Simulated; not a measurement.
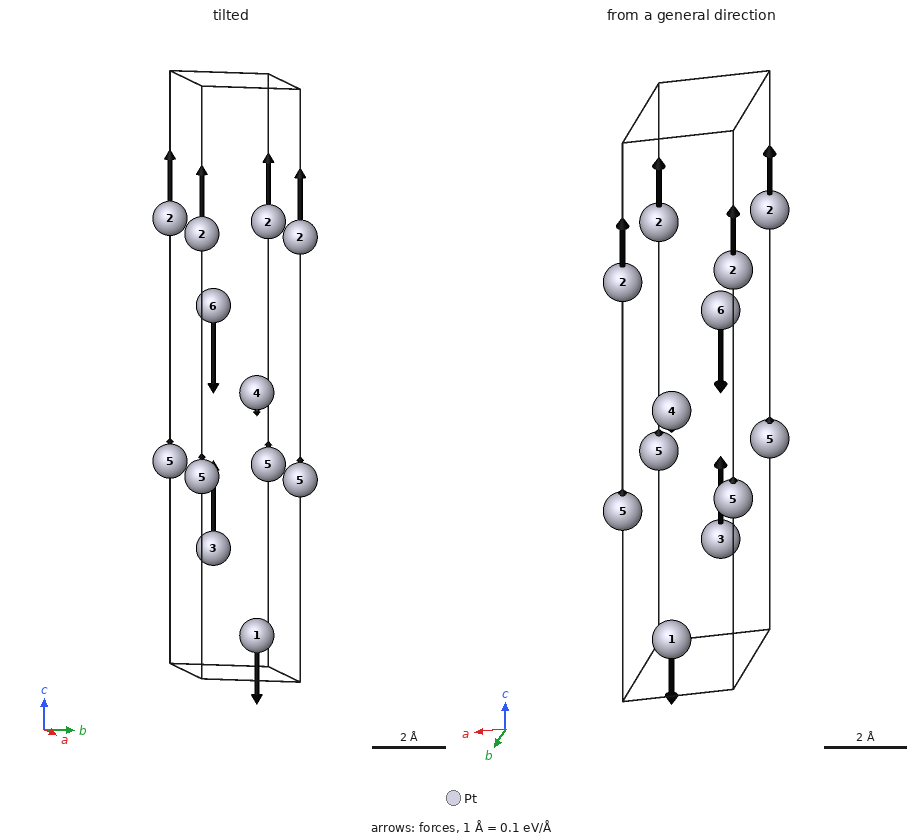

An orthographic spheres-only view of the structure, slightly off an axis and from a general direction. The frame is the simulation cell; atoms at its boundary are shown with their periodic copies. The arrows are the computed forces on the atoms.

System: Pt. Electronic-structure method: DFT PBEsol, scalar-relativistic, plane waves, PAW. Parameters: a 420 eV plane-wave basis, 24×24×5 k-points, Gaussian smearing of 0.15 eV, no spin polarisation.

Question: Are the atoms in equilibrium?

Answer: No. The atoms still feel forces of up to about 0.2 eV/Å, far above a usual threshold of 0.01 to 0.03 eV/Å.

Question: Which atom has the biggest force on it?

Answer: Pt3 and Pt6, about 0.2 eV/Å.

The cell started as a measured structure from the Crystallography Open Database. The crystal was then opened or pressed together across a cut. The program was used for an electronic-structure calculation on it.

Timing: the PBEsol single point behind this (6 atoms in its input) took 57 s on 2 threads of Arm Neoverse V2, with a peak memory of 1.3 GiB. The host was shared, and the program was a development build.
